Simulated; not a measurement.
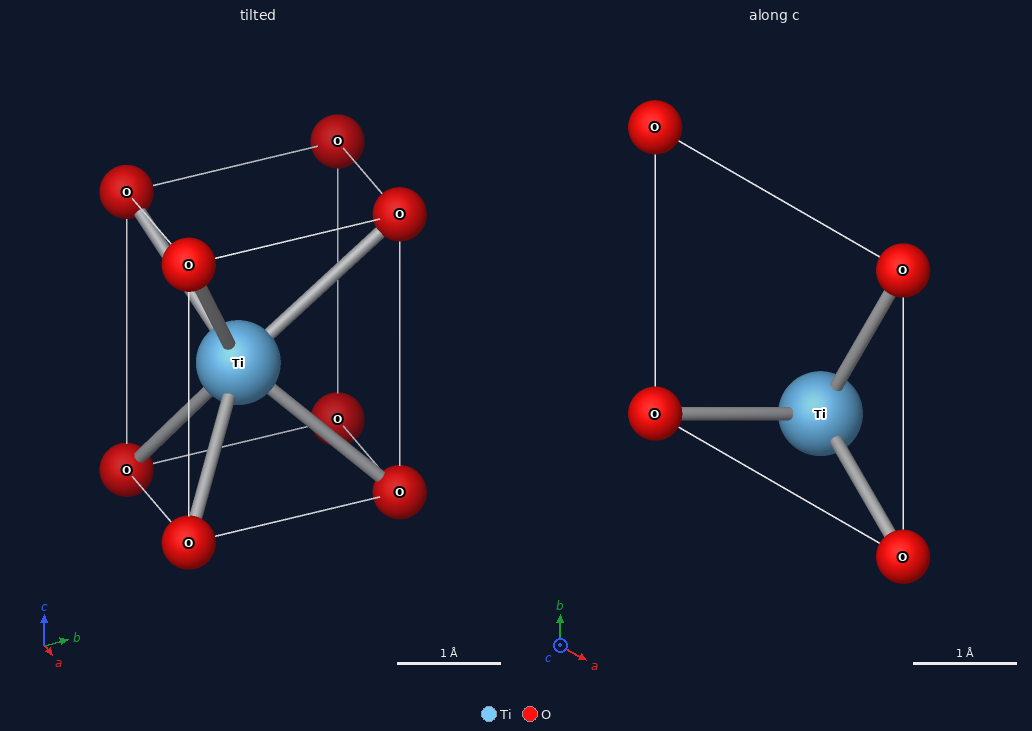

Ball-and-stick representation of a periodic structure, projected slightly off an axis and along the c axis. The parallelepiped is the conventional unit cell. Cell: a = 2.80 Å, b = 2.80 Å, c = 2.82 Å, α = 90.00°, β = 90.00°, γ = 120.00°.

The starting point was a structure as deposited in the Crystallography Open Database. Earlier steps of the study may have refined or changed the cell and positions. The program was used for an electronic-structure calculation on it.

Describe the crystal.

Answer. Formula: TiO. It is primitive hexagonal, space group P-6m2 (No. 187). Type of structure: tungsten carbide (WC) type. The cell has 2 atoms, namely 1 Ti, 1 O. Ti is linked to eight Ti and six O (about 2.8 Å to Ti, 2.1 Å to O). Around each O lie six Ti in a trigonal prismatic arrangement at about 2.1 Å. The bonds build a three-dimensional framework.

Method used: unnamed code, DFT r2SCAN, scalar-relativistic, plane waves, PAW. It ran with a 500 eV plane-wave basis, k-mesh 18×18×14, Gaussian smearing of 0.1 eV, no spin polarisation.

Predict the gap.

Answer. No gap: in this calculation bands cross the Fermi level.

How charged are the atoms, by the Bader scheme?

Answer. Ti +1.36 e; O -1.36 e.

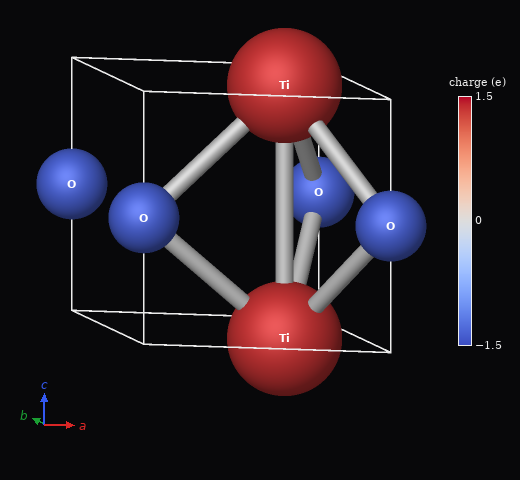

The atoms coloured by those charges. The run's cell of 2 atoms is drawn, so axes and origin can differ from the first picture.

Does the calculation find this structure at rest?

Answer. Yes. All forces vanish to within 0.01 eV/Å. The pressure is 0.0 GPa, close to zero.

A run of the r2SCAN single point behind this (2 atoms in its input) took 1.7 min (wall time) on one thread of Intel Xeon at 2.5 GHz (Skylake/Cascade Lake), with a peak memory of 0.51 GiB. The command was `dft run input.yaml --threads 1 --pin off --max-ram 2560MiB --backend cpu --events-out ev --progress --plain --runs-dir out`. The host was shared, and the program was a development build.
